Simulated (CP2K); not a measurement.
# Si: 6 runs along one coordinate

System: Si (P6/mmm, 1 atom in the cell).
Method: Kohn-Sham DFT of a periodic cell, PBEsol, GTH-PBE with UZH-TZVP basis, no spin polarisation (CP2K 2026.2).

The 6 runs differ only in the geometry, by an even scaling of the cell at fixed fractional positions. The structure derives from a Materials Project entry.

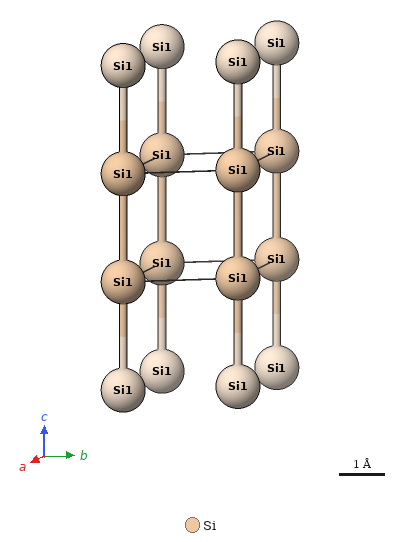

Figure 1. The structure of run 4 (ball-and-stick view of the cell of the calculation, seen slightly off an axis; neighbours outside the cell are drawn fainter; atoms are numbered from 1 in the order of the input).

### Input of run 4
```
&GLOBAL
  PROJECT si_eos
  RUN_TYPE ENERGY_FORCE
  PRINT_LEVEL LOW
&END GLOBAL
&FORCE_EVAL
  METHOD QS
  STRESS_TENSOR ANALYTICAL
  &DFT
    BASIS_SET_FILE_NAME BASIS_MOLOPT_UZH
    POTENTIAL_FILE_NAME POTENTIAL_UZH
    WFN_RESTART_FILE_NAME previous-RESTART.kp
    &MGRID
      CUTOFF 450
      REL_CUTOFF 60
      NGRIDS 4
    &END MGRID
    &QS
      METHOD GPW
      EPS_DEFAULT 1.0E-10
    &END QS
    &KPOINTS
      SCHEME MONKHORST-PACK 12 12 11
      GAMMA_CENTERED T
      SYMMETRY T
      SYMMETRY_BACKEND SPGLIB
    &END KPOINTS
    &SCF
      SCF_GUESS RESTART
      EPS_SCF 1.0E-6
      MAX_SCF 100
      ADDED_MOS 8
      CHOLESKY OFF
      EPS_EIGVAL 1.0E-7
      &DIAGONALIZATION ON
        ALGORITHM STANDARD
      &END DIAGONALIZATION
      &MIXING ON
        METHOD BROYDEN_MIXING
        ALPHA 0.4
        BETA 1.5
        NBUFFER 8
      &END MIXING
      &SMEAR ON
        METHOD FERMI_DIRAC
        ELECTRONIC_TEMPERATURE 580.23
      &END SMEAR
    &END SCF
    &XC
      &XC_FUNCTIONAL
        &GGA_X_PBE_SOL
        &END GGA_X_PBE_SOL
        &GGA_C_PBE_SOL
        &END GGA_C_PBE_SOL
      &END XC_FUNCTIONAL
    &END XC
    &PRINT
      &KPOINTS ON
      &END KPOINTS
      &MULLIKEN ON
      &END MULLIKEN
      &MO ON
        ENERGIES T
        OCCUPATION_NUMBERS T
        &EACH
          QS_SCF 0
        &END EACH
        ADD_LAST NUMERIC
      &END MO
    &END PRINT
  &END DFT
  &SUBSYS
    &CELL
      A 2.6378979089 0.0000000000 0.0000000000
      B -1.3189489545 2.2844866016 0.0000000000
      C 0.0000000000 0.0000000000 2.4826883388
      PERIODIC XYZ
    &END CELL
    &COORD
      SCALED
      Si  0.0000000000 0.0000000000 0.0000000000
    &END COORD
    &KIND Si
      BASIS_SET TZVP-MOLOPT-PBE-GTH-q4
      POTENTIAL GTH-PBE-q4
    &END KIND
    &PRINT
      &ATOMIC_COORDINATES ON
      &END ATOMIC_COORDINATES
      &CELL ON
      &END CELL
    &END PRINT
  &END SUBSYS
  &PRINT
    &FORCES ON
    &END FORCES
    &STRESS_TENSOR ON
    &END STRESS_TENSOR
  &END PRINT
&END FORCE_EVAL
```

Command:
```bash
OMP_NUM_THREADS=1 cp2k.psmp -i si_eos.inp -o si_eos.out
```

Lattice vectors (Å) and fractional positions of run 4:
```
   2.637898    0.000000    0.000000
  -1.318949    2.284487    0.000000
   0.000000    0.000000    2.482688
Si  0.000000  0.000000  0.000000
```

Run 3 differs from it as follows:
```diff
-      A 2.6378979089 0.0000000000 0.0000000000
-      B -1.3189489545 2.2844866016 0.0000000000
-      C 0.0000000000 0.0000000000 2.4826883388
+      A 2.6029547493 0.0000000000 0.0000000000
+      B -1.3014773747 2.2542249378 0.0000000000
+      C 0.0000000000 0.0000000000 2.4498011772
```

### Results, with one run withheld

```csv
run,volume per atom (Å³),"free energy per atom, from the lowest run given (meV)",pressure (GPa)
1,13.788,31.66,10.17
2,14.081,15.99,6.99
3,14.375,?,?
4,14.961,0.00,−0.75
5,15.255,3.30,−2.81
6,15.548,10.18,−4.66
```

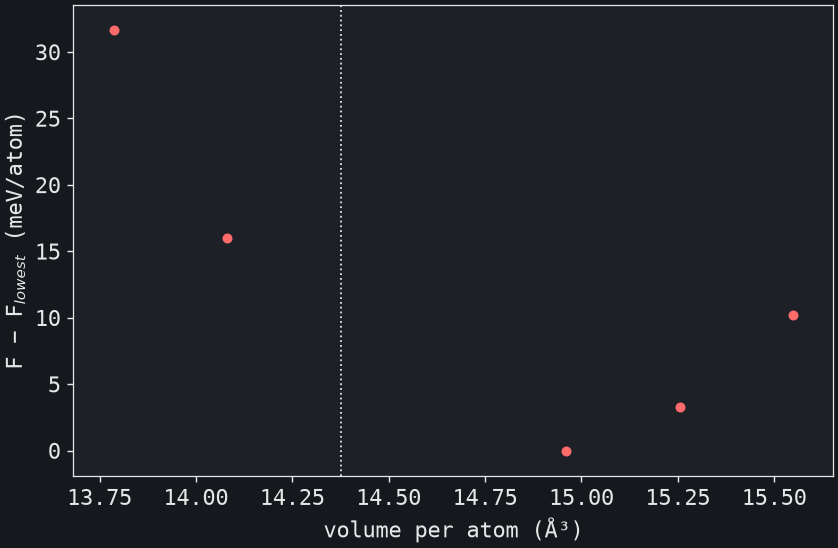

Figure 2. Free energy per atom of the runs given; the dotted line marks run 3.

Estimate the energy of run 3 from the others.

A cubic polynomial in V^(−2/3) (the Birch–Murnaghan form), fitted to the 5 runs given, misses them by under 0.01 meV per atom. With x = V^(−2/3) − 0.16664 Å⁻², it reads F = 0.40745 + 1061.7 x + 4.3962e+05 x² + 7.1299e+05 x³ (meV per atom). At run 3 it gives 5.84 meV per atom, and the run itself gives 5.86. The slope of the fit gives a pressure −dF/dV of 4.12 GPa there, and the run prints 4.13 GPa. The fit has its minimum at 14.862 Å³ per atom, where V d²F/dV² gives 115 GPa. Cell shape and fractional positions are held, so this is the stiffness under even scaling; the relaxed bulk modulus wasn't computed.

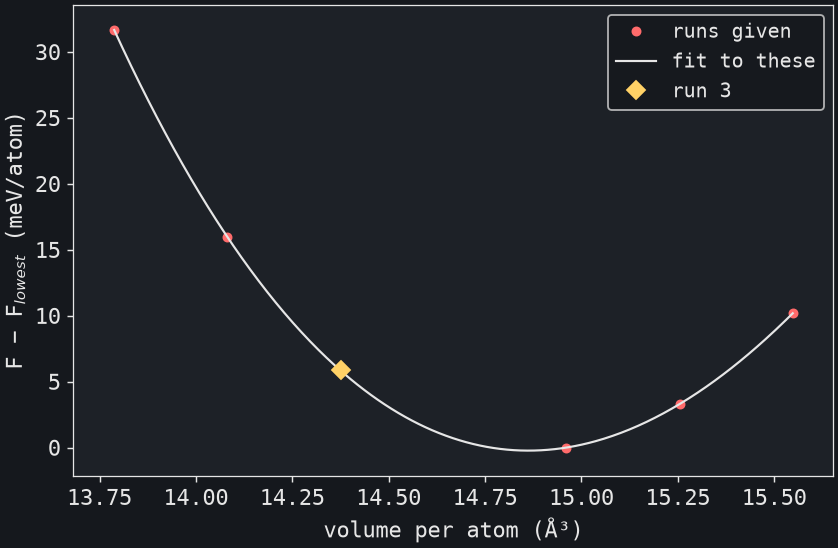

Figure 3. The fit and the withheld run.

### Some lines of the output (run 3)
```
[...]
 MO| E(Fermi):            0.339059 a.u.          9.226263 eV
 MO| Band gap:            0.070307 a.u.          1.913143 eV
 MO| Band gap:            0.178765 a.u.          4.864456 eV
 MO| Band gap:            0.225493 a.u.          6.135983 eV
 MO| Band gap:            0.234385 a.u.          6.377947 eV
 MO| Band gap:            0.236581 a.u.          6.437699 eV
 MO| Band gap:            0.237086 a.u.          6.451425 eV
 MO| Band gap:            0.074349 a.u.          2.023143 eV
 MO| Band gap:            0.082015 a.u.          2.231737 eV
 MO| Band gap:            0.083826 a.u.          2.281014 eV
 MO| Band gap:            0.084419 a.u.          2.297157 eV
 MO| Band gap:            0.084579 a.u.          2.301503 eV
 MO| Band gap:            0.055664 a.u.          1.514687 eV
 MO| Band gap:            0.157202 a.u.          4.277678 eV
```

Time and hardware: 6 timed runs behind this (PBEsol single point) took 27 to 32 s of wall time each (median 30 s), on one thread of Arm Neoverse V2. The hosts were shared, so the times are rough.
